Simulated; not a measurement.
Take the following structure.

```
CELL_PARAMETERS angstrom
6.11915 0.00000 0.00000
0.00000 6.11915 0.00000
0.00000 0.00000 12.10283
ATOMIC_POSITIONS crystal
Ge 0.00000 0.00000 0.00000
Sb 0.50000 0.50000 0.00000
Sb 0.50000 0.00000 0.25000
Te 0.00000 0.50000 0.00208
Te 0.00000 0.00000 0.24605
Te 0.00000 0.50000 0.49792
Te 0.50000 0.50000 0.25395
Ge 0.50000 0.50000 0.50000
Sb 0.00000 0.00000 0.50000
Sb 0.00000 0.50000 0.75000
Te 0.50000 0.00000 0.50208
Te 0.50000 0.50000 0.74605
Te 0.50000 0.00000 0.99792
Te 0.00000 0.00000 0.75395
```

Question: Give a crystallographic description of this input.

Answer: The stoichiometry is GeSb2Te4. The structure has I-4m2 (No. 119) symmetry and a body-centred tetragonal lattice. The cell has 14 atoms, namely 2 Ge, 4 Sb, 8 Te. Each Ge atom is coordinated by six Te in an octahedral arrangement at 2.98 to 3.06 Å. Sb is coordinated by six Te in an octahedral arrangement at 3.05 to 3.07 Å. Te takes two kinds of site: 4f with three Sb and two Ge in a square pyramidal arrangement (3.05 to 3.06 Å to Sb, 3.06 Å to Ge); 4e with three Sb and one Ge in a square planar arrangement (3.06 to 3.07 Å to Sb, 2.98 Å to Ge). The bonds build a three-dimensional framework.

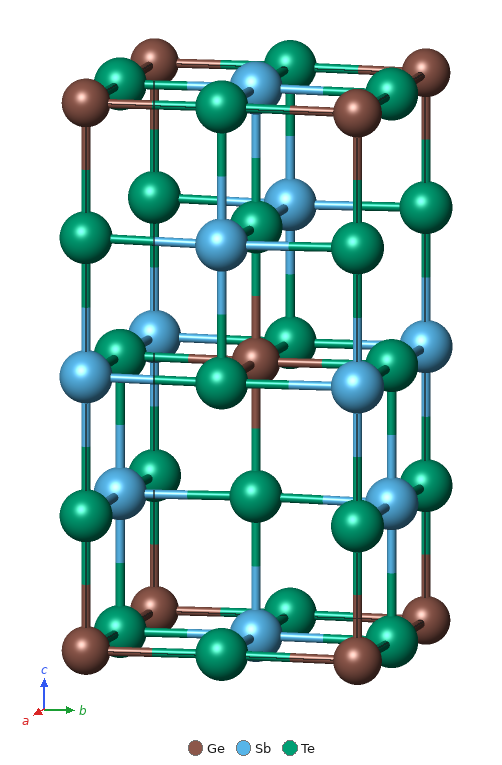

Ball-and-stick representation of a periodic structure, projected slightly off an axis. One conventional unit cell is framed, with atoms on its boundary repeated. Colours: germanium brown, antimony blue, tellurium teal.

The model was built from a structure listed in the Materials Project. The atoms were relaxed in a fixed cell with DFT PBEsol, scalar-relativistic, plane waves, PAW.

Timing: the PBEsol relaxation behind this (7 atoms in its input) needed 3.4 min on 2 threads of AMD EPYC 7R43 (Zen 3), with a peak memory of 1.1 GiB. Command: `dft run input.yaml --threads 2 --pin off --max-ram 5120MiB --backend cpu --events-out ev --progress --plain --runs-dir out`. The host was shared, so the time is rough. The program was a development build.
